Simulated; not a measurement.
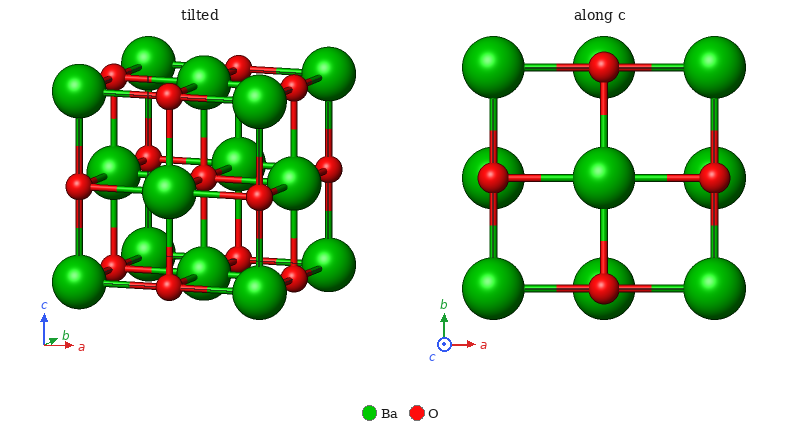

Ball-and-stick representation of a periodic structure, projected slightly off an axis and along the c axis. The edges of the conventional unit cell are marked.

Contacts drawn as bonds: Ba–O up to 3.46 Å (cut-off distances).

> What is the chemical formula?

BaO. The cell holds 4 Ba, 4 O, counting shared atoms by their share.

> Lattice type?

Face-centred cubic.

> What space-group symmetry does the structure have?

Fm-3m (No. 225), with Ba on 4a and O on 4b.

> What is the name of this structure type?

Rock salt (NaCl type).

> To which atoms is each O bonded?

Each O has six Ba in an octahedral arrangement.

The initial geometry was a structure as deposited in the Crystallography Open Database. Earlier steps of the study, as a rule a relaxation of our own, may have changed the cell and positions, so they can lie some per cent off the listed ones. An electronic-structure calculation with the program was run on it.

A run of the PBEsol single point behind this (2 atoms in its input) took 1.3 s of wall time on one thread of Intel Xeon Platinum 8259CL (Skylake/Cascade Lake), with a peak memory of 0.42 GiB. The host was shared, and the program was a development build.
